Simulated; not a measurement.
**Run report: CdS, geometry relaxation**

- system: CdS (P6₃mc, 4 atoms in the cell)
- method: DFT PBE, scalar-relativistic, plane waves, PAW, no spin polarisation

The structure derives from a Materials Project entry. It belongs to a series of runs on one base structure; here: relaxed at 1 GPa. Figures and captions count atoms from 1; the log counts them from 0 in places.

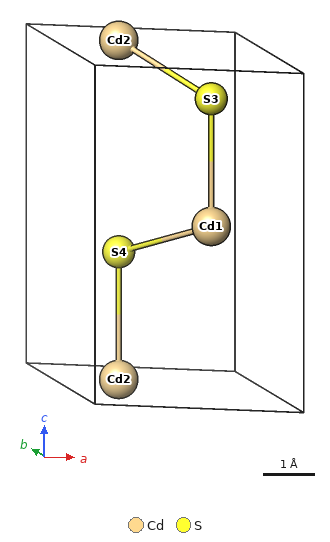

Fig. 1: The structure as given in the input (ball-and-stick view of the cell of the calculation, seen slightly off an axis; atoms are numbered from 1 in the order of the input).

### Results in brief

| quantity | value |
| --- | --- |
| outcome | converged |
| space group (tolerance 0.01 Å) | P6₃mc (186) |
| electrons treated | 52 |
| free energy | −18315.6561 eV |
| Fermi energy | 7.077 eV |
| gap on the k-point mesh | 1.16 eV |
| pressure | 1.05 GPa |
| final volume | 102.20 Å³ |
| largest force (length of the vector) at the end | under 0.001 eV/Å |
| final cell | a = 4.170 Å, b = 4.170 Å, c = 6.786 Å, α = 90.00°, β = 90.00°, γ = 120.00° |
| hardware | 1 thread of Arm Neoverse N1, 54 GiB of memory available, shared host |
| wall time | 70 s |
| peak memory | 0.44 GiB |

### Input
```yaml
crystal:
  lattice:
    - [4.1828152353, 0.0, 0.0]
    - [-2.0914076177, 3.6224242531, 0.0]
    - [0.0, 0.0, 6.8084058561]
  atoms:
    - { symbol: Cd, position: [0.6666666667, 0.3333333333, 0.5002641355] }
    - { symbol: Cd, position: [0.3333333333, 0.6666666667, 0.0002641355] }
    - { symbol: S, position: [0.6666666667, 0.3333333333, 0.8767358645] }
    - { symbol: S, position: [0.3333333333, 0.6666666667, 0.3767358645] }
basis:
  ecutwfc: 420
kpoints:
  mp_grid: { grid: [9, 9, 4] }
hamiltonian:
  xc: pbe
scf:
  occupations: { method: gaussian, width: 0.02 }
output:
  forces: true
  stress: true
  eigenvalues: true
  write_density: true
  write_potential: true
  elf: true
  volumetric_format: npy
relax:
  adjacent_minimum: "off"
  f_tol: 0.008
  max_steps: 50
  cell: { stress_tol: 0.08, p_target: 1.0 }
```

Launch command:
```bash
dft run input.yaml --threads 1 --pin off --max-ram 2560MiB --backend cpu --events-out ev --progress --plain --runs-dir out
```

### Output
```
Engine: dft, aarch64-unknown-linux-gnu
Pseudopotentials: kind: paw
Pseudopotential: Cd, paw, valence charge 20, recommended cutoff 420 eV (normal), Cd.paw
Pseudopotential: S, paw, valence charge 6, recommended cutoff 420 eV (normal), S.paw
Functional definition: PBE
  parameter kappa = 0.804
  parameter beta = 0.06672455060314922
  exchange = pbe_x(kappa = kappa, mu = beta*pi^2/3)
  correlation = pbe_c(beta = beta)
Crystal: 4 atoms, lattice volume = 103.160 Å³
Basis set: ecut = 420 eV, 1985 PW (Γ), exchange–correlation on 60×60×96 points (8 copies of the dense FFT grid, shifted against one another)
Bands: 32, of which v1, the nominal top of the filled ones, is band 26 counted from 1 (25 counted from 0)
Symmetry: 12 space group operations
Space group: P63mc (ITA 186), of the structure as read, at distance tolerance 4.7e-5 Å
k-points: 36 of 324 (time reversal used)
Non-local potential: Cd, projectors of the file, l = 0: 3, l = 1: 2, l = 2: 2, l = 3: 1
Non-local potential: S, projectors of the file, l = 0: 2, l = 1: 2, l = 2: 2
PAW form: soft (Blöchl's): semilocal exchange-correlation on the pseudo side does not see the compensation charge
PAW one-centre angular grid: Cd, 590 points (default); XC on 64 Gauss nodes
PAW one-centre angular grid: S, 110 points (default); XC on 64 Gauss nodes
Initial density: superposition of atomic densities (neutral atoms: chi_scale 0, normalization atom), corrected by the library's trained network
Initial wavefunctions: pseudopotential atomic-orbital guess
Functional: x = pbe(κ = 0.804, μ = 0.2195149727645171), c = pbe(β = 0.06672455060314922)
SCF iter   1: F=—  HF=-18315.659173 eV  |F-HF|=—  |Δ(HF+E_count)|=         —  Δρ=6.12e-4  dr2=5.43e-4  ethr=1.77e-3  ⟨swp⟩=6.3  Hψ=4768  notcnv=0
preconditioner: auto → Resta (q_TF=auto, 2.434 Å⁻¹)  ε∞=4.6  [insulator: Δε(μ)=1.126 eV  Ē_g=11.519 eV  σ=0.020 eV  W_gap=1.00  n_scr=22 (ndim 8)  ℏωp=21.9 eV  f_vac=0.138  D(μ)=0.00/eV (n_scr^D=0)  ε∞_Penn≈4.6]
SCF iter   2: F=—  HF=-18315.660639 eV  |F-HF|=—  |Δ(HF+E_count)|=   1.47e-3  Δρ=3.31e-4  dr2=1.48e-4  ethr=1.04e-6  ⟨swp⟩=2.9  Hψ=2649  notcnv=0  defer=9
SCF iter   3: F=—  HF=-18315.660697 eV  |F-HF|=—  |Δ(HF+E_count)|=   5.82e-5  Δρ=1.11e-4  dr2=9.47e-6  ethr=2.85e-7  ⟨swp⟩=2.0  Hψ=1739  notcnv=0  defer=9
SCF iter   4: F=—  HF=-18315.660750 eV  |F-HF|=—  |Δ(HF+E_count)|=   5.28e-5  Δρ=5.12e-5  dr2=2.49e-6  ethr=1.82e-8  ⟨swp⟩=2.1  Hψ=1595  notcnv=0  defer=9
SCF iter   5: F=—  HF=-18315.660754 eV  |F-HF|=—  |Δ(HF+E_count)|=   4.40e-6  Δρ=1.20e-5  dr2=2.16e-7  ethr=4.78e-9  ⟨swp⟩=2.0  Hψ=1739  notcnv=0  defer=9
SCF iter   6: F=-18315.660754 eV  HF=-18315.660754 eV  |F-HF|=3.15e-8  |Δ(HF+E_count)|=   2.20e-7  Δρ=4.30e-6  dr2=3.00e-8  ethr=1.92e-10  ⟨swp⟩=11.2  Hψ=7705  notcnv=0
SCF 1 converged in 6 iterations: F = -18315.660754 eV  dr2 = 3.00e-8
  greatest PAW one-centre occupation: 1.000 electrons in one spin orbital (limit 2), on the Cd atom at site 1 (counted from 0), in its partial waves of l = 0
relax step   1: F+E_penalty+E_count = -18315.66075431 eV  Δ(F+E_penalty+E_count) = +0.000e0 eV  max|allowed force component| = 1.043e-3 eV/Å  Δτ_max = 0.0000 Å  P = +0.516 GPa  Ω = 103.160 Å³  (6 SCF iters, dr2 threshold 1.00e-7 eV, accepted)
Crystal: 4 atoms, lattice volume = 102.200 Å³
Initial density: handed on by an earlier stage of this run
Initial wavefunctions: those handed on with the density
iter 1 solved again at ethr=5.70e-7 eV; its pass at ethr=3.10e-3 eV (dr2=2.96e-4 eV) is discarded
SCF iter   1: F=—  HF=-18315.656274 eV  |F-HF|=—  |Δ(HF+E_count)|=         —  Δρ=2.56e-4  dr2=9.09e-5  ethr=5.70e-7  ⟨swp⟩=2.1  Hψ=5461  notcnv=0
preconditioner: auto → Resta (q_TF=auto, 2.438 Å⁻¹)  ε∞=4.6  [insulator: Δε(μ)=1.158 eV  Ē_g=11.550 eV  σ=0.020 eV  W_gap=1.00  n_scr=22 (ndim 8)  ℏωp=22.0 eV  f_vac=0.133  D(μ)=0.00/eV (n_scr^D=0)  ε∞_Penn≈4.6]
SCF iter   2: F=—  HF=-18315.656298 eV  |F-HF|=—  |Δ(HF+E_count)|=   2.35e-5  Δρ=1.24e-4  dr2=2.48e-5  ethr=1.75e-7  ⟨swp⟩=2.0  Hψ=1307  notcnv=0
SCF iter   3: F=—  HF=-18315.656297 eV  |F-HF|=—  |Δ(HF+E_count)|=   1.12e-6  Δρ=4.57e-5  dr2=3.10e-6  ethr=4.78e-8  ⟨swp⟩=2.0  Hψ=1350  notcnv=0
SCF iter   4: F=—  HF=-18315.656299 eV  |F-HF|=—  |Δ(HF+E_count)|=   1.83e-6  Δρ=1.94e-5  dr2=4.05e-7  ethr=5.97e-9  ⟨swp⟩=2.0  Hψ=1728  notcnv=0
SCF iter   5: F=-18315.656299 eV  HF=-18315.656299 eV  |F-HF|=1.03e-7  |Δ(HF+E_count)|=   3.53e-7  Δρ=5.59e-6  dr2=3.07e-8  ethr=7.69e-10  ⟨swp⟩=9.0  Hψ=7768  notcnv=0
SCF 2 converged in 5 iterations: F = -18315.656299 eV  dr2 = 3.07e-8
relax step   2: F+E_penalty+E_count = -18315.65629909 eV  Δ(F+E_penalty+E_count) = +4.455e-3 eV  max|allowed force component| = 3.902e-4 eV/Å  Δτ_max = 0.0002 Å  P = +1.047 GPa  Ω = 102.200 Å³  energy of the carried Pulay correction = +2.125e-4 eV  (5 SCF iters, dr2 threshold 4.00e-7 eV, accepted)
Initial wavefunctions: pseudopotential atomic-orbital guess (no wavefunctions were taken with the density)
iter 1 solved again at ethr=1.13e-7 eV; its pass at ethr=3.10e-3 eV (dr2=5.86e-5 eV) is discarded
SCF iter   1: F=—  HF=-18315.656006 eV  |F-HF|=—  |Δ(HF+E_count)|=         —  Δρ=2.15e-5  dr2=1.03e-7  ethr=1.13e-7  ⟨swp⟩=3.0  Hψ=7837  notcnv=0
preconditioner: auto → Resta (q_TF=auto, 2.438 Å⁻¹)  ε∞=4.6  [insulator: Δε(μ)=1.156 eV  Ē_g=11.550 eV  σ=0.020 eV  W_gap=1.00  n_scr=22 (ndim 8)  ℏωp=22.0 eV  f_vac=0.134  D(μ)=0.00/eV (n_scr^D=0)  ε∞_Penn≈4.6]
SCF iter   2: F=—  HF=-18315.656082 eV  |F-HF|=—  |Δ(HF+E_count)|=   7.57e-5  Δρ=1.07e-5  dr2=3.73e-8  ethr=1.98e-10  ⟨swp⟩=2.3  Hψ=1906  notcnv=0
SCF iter   3: F=—  HF=-18315.656082 eV  |F-HF|=—  |Δ(HF+E_count)|=   6.47e-8  Δρ=3.00e-6  dr2=5.64e-9  ethr=7.17e-11  ⟨swp⟩=2.2  Hψ=1611  notcnv=0
SCF iter   4: F=—  HF=-18315.656082 eV  |F-HF|=—  |Δ(HF+E_count)|=   1.60e-8  Δρ=7.83e-7  dr2=1.24e-9  ethr=1.09e-11  ⟨swp⟩=2.1  Hψ=1651  notcnv=0
SCF iter   5: F=-18315.656082 eV  HF=-18315.656082 eV  |F-HF|=3.64e-11  |Δ(HF+E_count)|=   4.17e-9  Δρ=2.38e-7  dr2=4.70e-11  ethr=1.00e-12  ⟨swp⟩=4.4  Hψ=5624  notcnv=0
SCF 3 converged in 5 iterations: F = -18315.656082 eV  dr2 = 4.70e-11
relax step   3: F+E_penalty+E_count = -18315.65608161 eV  Δ(F+E_penalty+E_count) = +2.175e-4 eV  max|allowed force component| = 3.868e-4 eV/Å  Δτ_max = 0.0000 Å  P = +1.047 GPa  Ω = 102.200 Å³  stress off target by 5.27e-2 GPa  SCF on the basis re-selected at this cell (its energy is not comparable with the rows above)  (5 SCF iters)
```

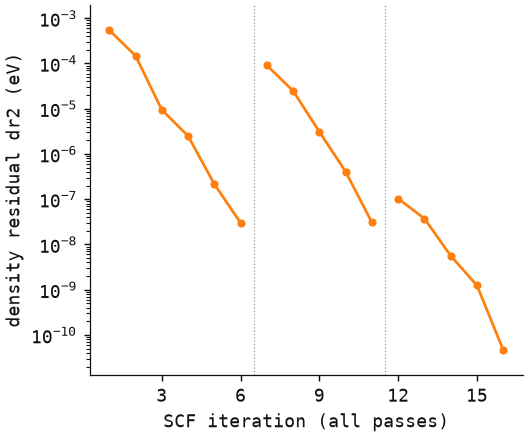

Fig. 2: Convergence of the self-consistent field: density residual dr2 against the SCF iteration. The dotted lines part the SCF passes of the relaxation: geometry steps, rejected trials and re-solves on a re-selected basis. The passes take 6, 5 and 5 iterations.

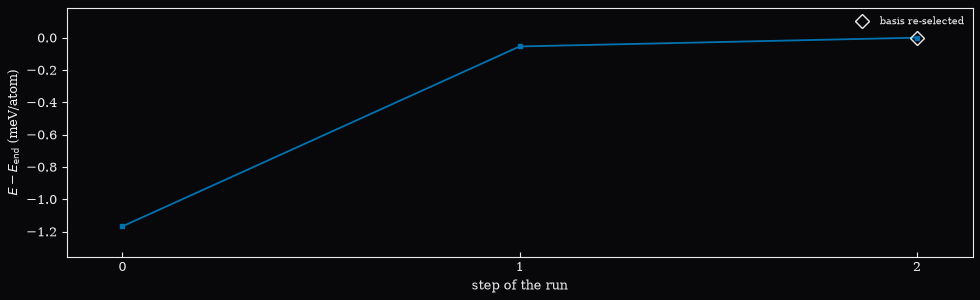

Fig. 3: Progress of the relaxation, step by step (the first geometry is step 0 here and step 1 in the log). No atom moves by more than 0.005 Å relative to the cell. After 1 geometry step the energy has risen by 1.1 meV per atom. Largest force component: 0.001 eV/Å at the start, 0.00039 eV/Å at the end. Pressure: 0.52 GPa at the start and 1.05 GPa at the end. A last SCF at the same geometry on a re-selected plane-wave basis shifts the energy by +0.1 meV per atom.

```
basis re-selected at this cell: Δ(F+E_penalty+E_count) = +2.175e-4 eV, ΔP = +0.000 GPa vs the last step (what re-selecting the basis moved, of the pressure what is left beyond the Pulay correction that the steps carried, after the strain that the cell walked since its last selection, with what the two solves' SCF thresholds leave and, on support functions, any second-order correction that the steps lacked; it is no measure of the basis error at this ecutwfc). This SCF's stress stands 5.27e-2 GPa from its target on what of the cell is left free (relax.cell.stress_tol is 8.00e-2 GPa) and its largest allowed force component is 3.87e-4 eV/Å (relax.f_tol is 8.00e-3 eV/Å): within both
SCF converged after 5 iterations
Free energy (F): -18315.656082 eV
Harris-Foulkes:  -18315.656082 eV  (|F-HF|=3.64e-11)
Internal energy: -18315.656082 eV  (E = F + TS)
E sigma→0 (E₀):  -18315.656082 eV
Fermi energy:    7.076718 eV
--- Per-component energies (eV) ---
  E_band       = -1030.624810
  E_kinetic    = 1222.626407
  E_local      = -8121.877742  (includes V_loc(G=0)·N_el)
  E_nonlocal   = 124.396755
  E_hartree    = 3726.329123
  E_xc         = -547.256300
  E_vxc        = -617.494431  (∫ρ·V_xc dr)
  E_paw        = -9367.748645  (= ΣΔE_a)
  E_vpaw       = -1090.934302  (= ΣTr[D̂ρ^β])
  E_aug_tail   = 0.000031  (compensation charges beyond the density's cutoff)
  E_ewald      = -5352.125712
  E_smearing   = -0.000000  (= −TS)
  E_closure    = 0.000000  (closes the sum)
  Σ components = -18315.656082   (vs F -18315.656082, Δ=0.00e0)
--- Forces (eV/Å), atoms counted from 1 ---
  atom   1  Cd     0.00000000    -0.00000000    -0.00038708
  atom   2  Cd     0.00000000     0.00000000    -0.00038708
  atom   3  S     -0.00000000    -0.00000000     0.00038648
  atom   4  S      0.00000000     0.00000000     0.00038648
  max |Σ_I F_I| component: 1.20e-6 eV/Å
--- Stress (GPa, compression-positive) ---
        1.044439      -0.000000      -0.000000
        0.000000       1.044439       0.000000
       -0.000000       0.000000       1.052692
  P = ⅓ Tr σ = 1.0472 GPa (10.472 kbar)
--- Band table (eV; the first three rows and the last of 36) ---
  k-point 0: bands = ["-94.7422", "-94.7422", "-55.8146", "-55.8146", "-55.8146", "-55.8145", "-55.8145", "-55.8141", "-5.6940", "-5.2875", "-1.1020", "-1.0961", "-1.0961", "-1.0175", "-1.0175", "-0.7101", "-0.7101", "-0.6257", "-0.6257", "-0.3040", "2.2942", "5.7804", "5.7804", "6.4568", "6.4983", "6.4983", "7.6549", "9.2614", "12.9673", "12.9673", "13.2588", "14.0370"]
  k-point 1: bands = ["-94.7422", "-94.7422", "-55.8145", "-55.8145", "-55.8145", "-55.8145", "-55.8145", "-55.8141", "-5.6331", "-5.3447", "-1.0876", "-1.0876", "-1.0565", "-1.0321", "-1.0321", "-0.6951", "-0.6951", "-0.6354", "-0.6354", "-0.5465", "2.8675", "5.4792", "5.8797", "5.8797", "6.3868", "6.3868", "8.5342", "9.3313", "12.7799", "13.0362", "13.0362", "13.4998"]
  k-point 2: bands = ["-94.7422", "-94.7422", "-55.8145", "-55.8145", "-55.8145", "-55.8145", "-55.8143", "-55.8143", "-5.4871", "-5.4871", "-1.0628", "-1.0628", "-1.0628", "-1.0628", "-0.8819", "-0.8819", "-0.6626", "-0.6626", "-0.6626", "-0.6626", "4.0977", "4.0977", "6.1272", "6.1272", "6.1272", "6.1272", "9.2972", "9.2972", "12.6335", "12.6335", "13.3085", "13.3085"]
  k-point 35: bands = ["-94.7422", "-94.7422", "-55.8149", "-55.8149", "-55.8148", "-55.8148", "-55.8143", "-55.8143", "-5.1928", "-5.1928", "-0.9236", "-0.9236", "-0.9089", "-0.9089", "-0.7024", "-0.7024", "-0.6945", "-0.6945", "-0.1594", "-0.1594", "2.6135", "2.6135", "4.1836", "4.1836", "5.4341", "5.4341", "10.8440", "10.8440", "12.6006", "12.6006", "12.9173", "12.9173"]
--- Relaxed structure (2 steps of the walk, 2 accepted, 1 SCFs on fresh bases) ---
  F+E_penalty+E_count = -18315.65608161 eV   max|allowed force component| = 3.868e-4 eV/Å   (the final SCF, on the basis selected at the relaxed cell)
  cell:  # Å, volume = 102.2004 Å³
    - [4.170202720938934, 2.8780521503456904e-11, -1.0324957768809562e-18]
    - [-2.0851013604943915, 3.611501495249715, 5.433257112278995e-19]
    - [-1.6806026320257256e-18, 5.0893212476802544e-20, 6.78590473430131]
  atoms:
    - { symbol: Cd, position: [0.6666666666666666, 0.33333333333333326, 0.5002307361688112] }
    - { symbol: Cd, position: [0.33333333333333326, 0.6666666666666666, 0.00023073616881117838] }
    - { symbol: S, position: [0.6666666666666666, 0.33333333333333326, 0.8767692638311887] }
    - { symbol: S, position: [0.33333333333333326, 0.6666666666666666, 0.37676926383118886] }
```

### Trajectory as extended XYZ (Å, eV, eV/Å), 3 frames, from step=1 to step=3
```
4
Lattice="4.1828 0.0000 0.0000 -2.0914 3.6224 0.0000 0.0000 0.0000 6.8084" Properties=species:S:1:pos:R:3:forces:R:3 step=1 energy=-18315.66075 pressure_GPa=0.52
Cd    2.0914    1.2075    3.4060    0.0000   0.0000  -0.0010
Cd    0.0000    2.4150    0.0018    0.0000   0.0000  -0.0010
S     2.0914    1.2075    5.9692    0.0000   0.0000   0.0010
S     0.0000    2.4150    2.5650    0.0000   0.0000   0.0010
4
Lattice="4.1702 0.0000 0.0000 -2.0851 3.6115 0.0000 0.0000 0.0000 6.7859" Properties=species:S:1:pos:R:3:forces:R:3 step=2 energy=-18315.65630 pressure_GPa=1.05
Cd    2.0851    1.2038    3.3945    0.0000   0.0000  -0.0004
Cd    0.0000    2.4077    0.0016    0.0000   0.0000  -0.0004
S     2.0851    1.2038    5.9497    0.0000   0.0000   0.0004
S     0.0000    2.4077    2.5567    0.0000   0.0000   0.0004
4
Lattice="4.1702 0.0000 0.0000 -2.0851 3.6115 0.0000 0.0000 0.0000 6.7859" Properties=species:S:1:pos:R:3:forces:R:3 step=3 energy=-18315.65608 pressure_GPa=1.05
Cd    2.0851    1.2038    3.3945    0.0000   0.0000  -0.0004
Cd    0.0000    2.4077    0.0016    0.0000   0.0000  -0.0004
S     2.0851    1.2038    5.9497    0.0000   0.0000   0.0004
S     0.0000    2.4077    2.5567    0.0000   0.0000   0.0004
```

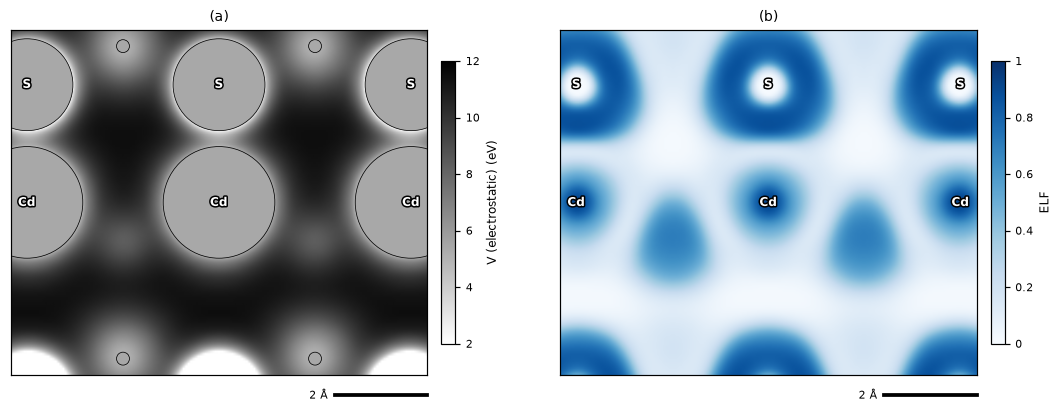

Fig. 4: (a) electrostatic potential (local pseudopotential plus Hartree) felt by an electron; (b) electron localisation function on the (100) plane of the conventional cell. Grey discs, where drawn, cover atomic cores. Atoms in the plane: Cd and S. Cd–S (2.56 Å): the ELF is about 0.35 at the midpoint. The strong features right at Cd lie inside the PAW spheres (semicore, d or f shells) and say nothing about bonding. Outside the cores the potential energy rises away from the atoms and is highest about 1.8 Å from the nearest atoms; outside the discs it spans about 9 eV, and its zero is arbitrary. The plotted fields are those of the smooth pseudo-waves, so they aren't physical inside the PAW spheres.
